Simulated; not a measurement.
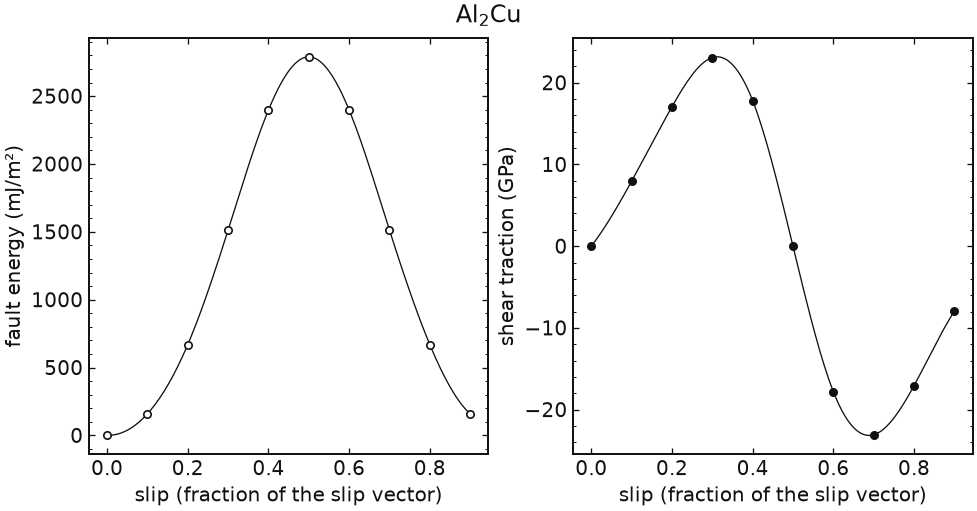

The plot gives the computed fault energy and shear traction against slip for Al₂Cu, space group P4/mmm (No. 123).

Starting cell:
```yaml
crystal:
  lattice:
    - [0.00000, -4.08417, 0.00000]
    - [0.00000, 0.00000, -2.84639]
    - [12.25252, 0.00000, 0.00000]
  atoms:
    - { symbol: Al, position: [0.00000, 0.50000, 0.08332] }
    - { symbol: Al, position: [0.00000, 0.50000, 0.41665] }
    - { symbol: Al, position: [0.00000, 0.50000, 0.74998] }
    - { symbol: Al, position: [0.50000, 0.50000, 0.91665] }
    - { symbol: Al, position: [0.50000, 0.50000, 0.24998] }
    - { symbol: Al, position: [0.50000, 0.50000, 0.58332] }
    - { symbol: Cu, position: [0.00000, 0.00000, 0.24998] }
    - { symbol: Cu, position: [0.00000, 0.00000, 0.58332] }
    - { symbol: Cu, position: [0.00000, 0.00000, 0.91665] }
```

Computed with an electronic-structure code: rigid slide of a crystal across a plane by tilting cell vector c, one fault a cell, unrelaxed, by plane-wave density functional theory with PAW datasets, free energies less that of the undisturbed cell; scalar-relativistic. Level: PBEsol, no spin polarisation.

wave cutoff 420 eV; k mesh 11×16×4; occupations Gaussian; smearing width 0.15 eV; k shift (0, 0, 0) (mesh steps); start relaxed; height of the cut 0 (fraction of cell vector c); slip vector (1, 0) (multiples of cell vectors a and b).

The points at slip 0.6, 0.7, 0.8 and 0.9 follow from computed ones by symmetry.

Question: How high is the barrier to slip, and is there a metastable fault?

Answer: The highest fault energy among the points, a lower bound to the barrier to rigid slip along this vector, is 2790 mJ/m² at slip 0.5; no local minimum, hence no metastable fault, shows among the points.

Question: Read off the course of the shear traction.

Answer: It goes from 0.00 GPa at slip 0.0 to −7.96 GPa at 0.9, not monotonically, with a high of 23.08 GPa at 0.3 and a low of −23.08 GPa at 0.7.

The computed values:

```
slip (fraction of the slip vector)  fault energy (mJ/m²)  shear traction (GPa)
                               0.0                   0.0                  0.00
                               0.1                 159.1                  7.96
                               0.2                 669.2                 17.07
                               0.3                1513.4                 23.08
                               0.4                2397.7                 17.81
                               0.5                2789.6                 -0.02
                               0.6                2397.7                -17.81
                               0.7                1513.4                -23.08
                               0.8                 669.2                -17.07
                               0.9                 159.1                 -7.96
```

Cost: 6 of the runs behind this (PBEsol single point; inputs of 9 atoms) needed 33 to 68 s of wall time each (median 53 s), on 2 threads of Intel Xeon at 2.7 GHz. Launch command: `dft run input.yaml --threads 2 --pin off --max-ram 5120MiB --backend cpu --events-out ev --progress --plain --runs-dir out`. The hosts were shared, so the times are rough. The program was a development build.
